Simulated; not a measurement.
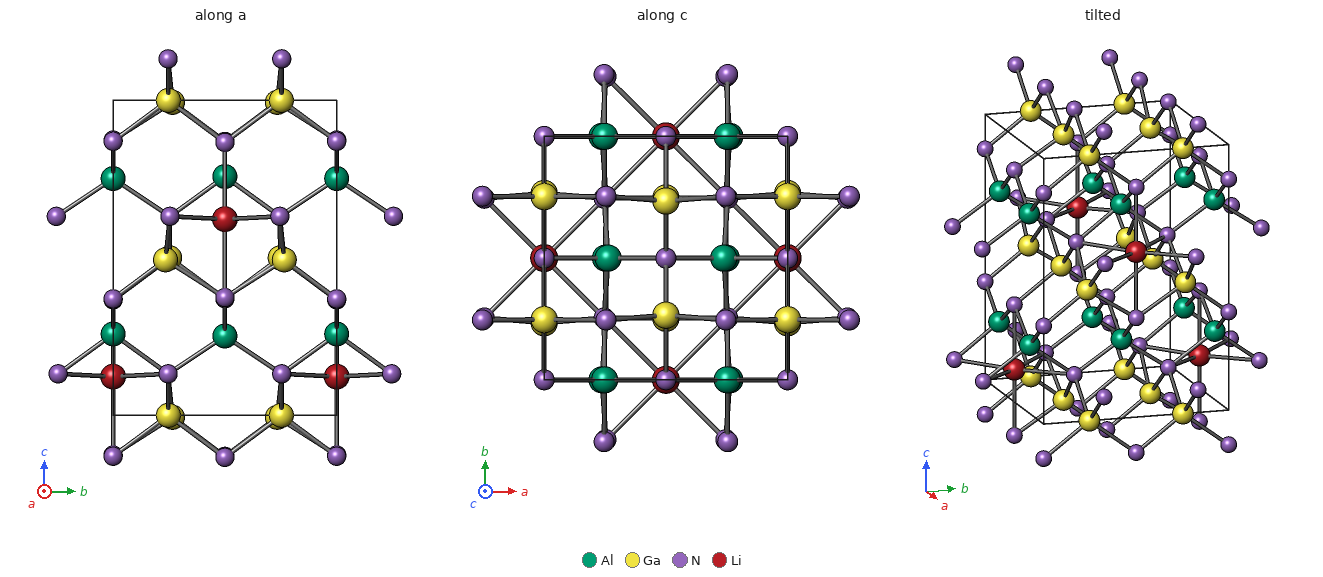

Structure drawing (ball-and-stick), viewed along the a axis, along the c axis and slightly off an axis. The frame is the conventional unit cell; atoms at its boundary are shown with their periodic copies. Some atoms of the next cells are drawn as well.

Characterise what is shown.

The solid is LiAl₄Ga₄N₈. It is body-centred orthorhombic, space group Imm2 (No. 44). Cell content 2 Li, 8 Al, 8 Ga, 16 N; Z = 2. Al is linked to four N in a distorted tetrahedral arrangement. Ga bonds to four N in a distorted tetrahedral arrangement. The bonds build a three-dimensional framework.

Its origin is a structure listed in the Materials Project, repeated into a supercell with a point defect put in. Later steps of the study changed the cell or its atoms. An electronic-structure calculation with the program was run on it.

The PBE path search behind this (17 atoms in its input) needed 3.5 min on 4 threads of AMD EPYC 7R43 (Zen 3), with a peak memory of 1.2 GiB. The host was shared with other jobs. The program was a development build.
